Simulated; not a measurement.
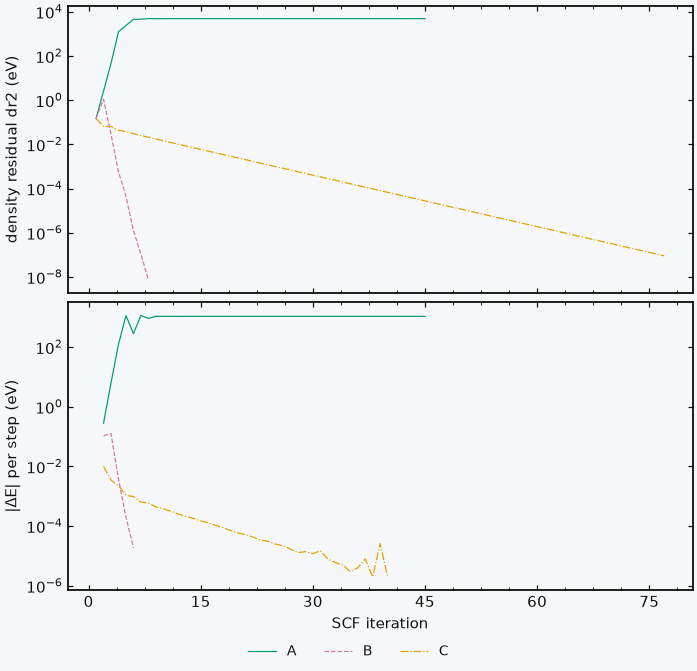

The same cell was run with different SCF settings; each curve is one run.
System: NiS (R3m, 6 atoms in the cell).
Method: DFT, PBE, PAW, plane waves, scalar-relativistic; cutoff 420 eV, 6×6×6 k-mesh, Fermi–Dirac smearing of 0.1 eV, no spin polarisation.
All start from atomic densities corrected by a trained network.
Iteration limit: 80.

A: linear mixing, beta 0.7, no preconditioner
B: MSR1 mixing, preconditioner none
C: linear mixing, beta 0.4, Kerker

### How did each run end?

Run B converged in 8 iterations. Run C converged in 77 iterations. Run A was cut off by the time limit at iteration 45 (the residual grew by about 5 orders of magnitude and ended in a two-step oscillation).

### Which setting needs the fewest iterations here?

Run B (MSR1 mixing, preconditioner none), with 8 against 77 for the next.

The converged runs agree in energy within 1 meV per atom.

Timing: 3 timed runs behind this (inputs of 6 atoms; 1 unconverged or failed) lasted 6.4 s to 3.1 min of wall time each, on 2 threads of Arm Neoverse V1. The hosts were shared with other jobs. The program was a development build.
